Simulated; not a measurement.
System: Al₂O₃.

Input file:

```
crystal:
  lattice:
    - [4.7738611999, 2.7561900488, -4.3382850876]
    - [0.0, -5.5123800976, -4.3382850876]
    - [-4.7738611999, 2.7561900488, -4.3382850876]
  atoms:
    - { symbol: Al, position: [0.8520790288, 0.3520790288, 0.3520790288] }
    - { symbol: Al, position: [0.3520790288, 0.3520790288, 0.8520790288] }
    - { symbol: Al, position: [0.3520790288, 0.8520790288, 0.3520790288] }
    - { symbol: Al, position: [0.8520790288, 0.8520790288, 0.8520790288] }
    - { symbol: Al, position: [0.6479209712, 0.1479209712, 0.1479209712] }
    - { symbol: Al, position: [0.1479209712, 0.1479209712, 0.6479209712] }
    - { symbol: Al, position: [0.1479209712, 0.6479209712, 0.1479209712] }
    - { symbol: Al, position: [0.6479209712, 0.6479209712, 0.6479209712] }
    - { symbol: Al, position: [0.3520790288, 0.8520790288, 0.8520790288] }
    - { symbol: Al, position: [0.8520790288, 0.8520790288, 0.3520790288] }
    - { symbol: Al, position: [0.8520790288, 0.3520790288, 0.8520790288] }
    - { symbol: Al, position: [0.3520790288, 0.3520790288, 0.3520790288] }
    - { symbol: Al, position: [0.1479209712, 0.6479209712, 0.6479209712] }
    - { symbol: Al, position: [0.6479209712, 0.6479209712, 0.1479209712] }
    - { symbol: Al, position: [0.6479209712, 0.1479209712, 0.6479209712] }
    - { symbol: Al, position: [0.1479209712, 0.1479209712, 0.1479209712] }
    - { symbol: O, position: [0.5970700724, 0.75, 0.9029299276] }
    - { symbol: O, position: [0.0970700724, 0.75, 0.4029299276] }
    - { symbol: O, position: [0.0970700724, 0.25, 0.9029299276] }
    - { symbol: O, position: [0.5970700724, 0.25, 0.4029299276] }
    - { symbol: O, position: [0.5970700724, 0.9029299276, 0.25] }
    - { symbol: O, position: [0.0970700724, 0.9029299276, 0.75] }
    - { symbol: O, position: [0.0970700724, 0.4029299276, 0.25] }
    - { symbol: O, position: [0.5970700724, 0.4029299276, 0.75] }
    - { symbol: O, position: [0.4029299276, 0.0970700724, 0.75] }
    - { symbol: O, position: [0.9029299276, 0.0970700724, 0.25] }
    - { symbol: O, position: [0.9029299276, 0.5970700724, 0.75] }
    - { symbol: O, position: [0.4029299276, 0.5970700724, 0.25] }
    - { symbol: O, position: [0.25, 0.9029299276, 0.0970700724] }
    - { symbol: O, position: [0.75, 0.9029299276, 0.5970700724] }
    - { symbol: O, position: [0.75, 0.4029299276, 0.0970700724] }
    - { symbol: O, position: [0.25, 0.4029299276, 0.5970700724] }
    - { symbol: O, position: [0.75, 0.0970700724, 0.9029299276] }
    - { symbol: O, position: [0.25, 0.0970700724, 0.4029299276] }
    - { symbol: O, position: [0.25, 0.5970700724, 0.9029299276] }
    - { symbol: O, position: [0.75, 0.5970700724, 0.4029299276] }
    - { symbol: O, position: [0.4029299276, 0.25, 0.0970700724] }
    - { symbol: O, position: [0.9029299276, 0.25, 0.5970700724] }
    - { symbol: O, position: [0.9029299276, 0.75, 0.0970700724] }
    - { symbol: O, position: [0.4029299276, 0.75, 0.5970700724] }
basis:
  ecutwfc: 420
  xc_grid: 2
kpoints:
  mp_grid: { grid: [2, 2, 2], shift: [0.5, 0.5, 0.5] }
hamiltonian:
  xc: pbesol
scf:
  occupations: { method: gaussian, width: 0.02 }
output:
  forces: true
  stress: true
  eigenvalues: true
  write_density: true
  write_potential: true
  elf: true
  volumetric_format: npy
```

Run with:

```sh
dft run input.yaml --threads 8 --pin off --max-ram 16384MiB --backend cpu --events-out ev --progress --plain --runs-dir out
```

Space group R-3c; a cell that goes back to a database of computed crystals (as listed there, or changed since), not necessarily the ambient phase.

Theory: DFT PBEsol, scalar-relativistic, plane waves, PAW.

**Predict the valence pseudo-density and electron localisation function between the atoms.**

Al–O (1.86 Å): ρ is about 0.64 e/Å³ halfway; the ELF peaks at about 0.85 in the valence shell of O, 0.7 Å from its nucleus, and is about 0.80 at the midpoint.
Al–O (1.97 Å): ρ at the midpoint is about 0.51 e/Å³; the ELF peaks at about 0.85 in the valence shell of O, 0.7 Å from its nucleus, and is about 0.75 at the midpoint.

**Metal or insulator at this level of theory?**

It is gapped, with a Kohn–Sham gap of 7.1 eV at the computed k-points, an upper bound to the gap of this method.

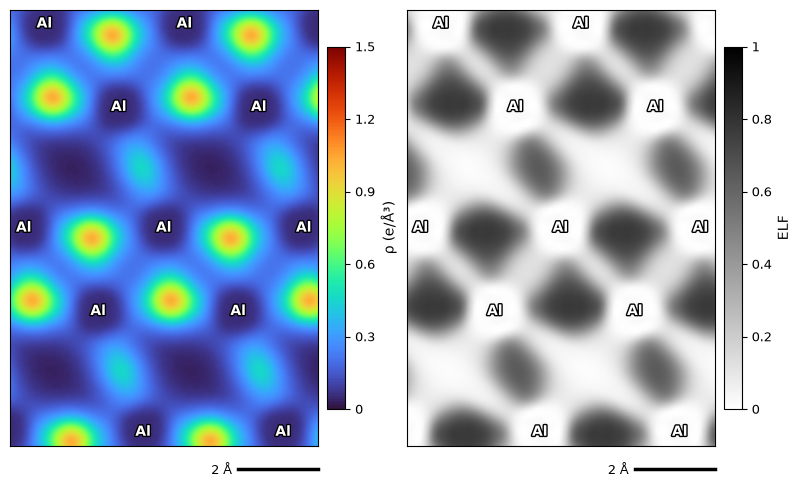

Computed valence pseudo-density and electron localisation function on the (011̄) plane of the calculation cell, in this order. Atoms just off the plane (O, 0.7 Å away) can leave unmarked features too.

In a PAW calculation such maps are meaningful between the atoms, not at the nuclei.

Run time: the PBEsol single point behind this (40 atoms in its input) took 4 s (wall time) on 8 threads of Intel Xeon at 2.5 GHz (Skylake/Cascade Lake), with a peak memory of 0.81 GiB. The host was shared with other jobs. The program was a development build.
